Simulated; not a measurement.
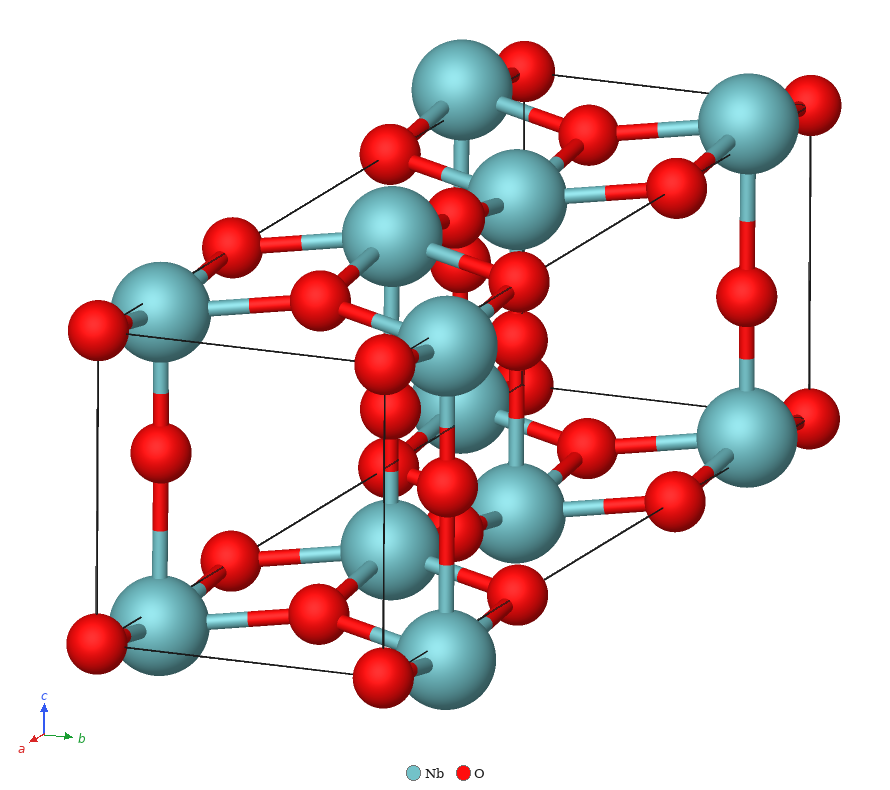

Shown here is a ball-and-stick view of the crystal, taken slightly off an axis. The edges of the conventional unit cell are marked.

Lattice: a = 13.512 Å, b = 4.011 Å, c = 4.156 Å, α = 90.00°, β = 90.66°, γ = 90.00°.

Bonding distances used: Nb–O up to 2.51 Å (cut-off distances).

Question: Find the formula by counting the atoms in the cell.

Answer: Nb2O5. The cell holds 4 Nb, 10 O, counting shared atoms by their share.

Question: What are the crystal system and the lattice centring?

Answer: Base-centred monoclinic.

Question: State the space group and its number.

Answer: C2/m (No. 12), with Nb on 4i, O on 4i, O on 2a and O on 4i.

Question: What extended units do the bonds make?

Answer: The bonds build a three-dimensional framework.

The initial geometry was a structure listed in the Materials Project. The cell was then strained or its atoms displaced on purpose. A calculation with the program used it as input.

At this level of theory the cell isn't at rest (stretched, at -23 GPa and force components up to 2.3 eV/Å), so its distances can differ from those at equilibrium, the more so the softer the solid.

Timing: the PBEsol single point behind this (7 atoms in its input) took 20 s of wall time on 2 threads of Intel Xeon at 2.7 GHz, with a peak memory of 0.7 GiB. The command was `dft run input.yaml --threads 2 --pin off --max-ram 5120MiB --backend cpu --events-out ev --progress --plain --runs-dir out`. The host was shared with other jobs. The program was a development build.
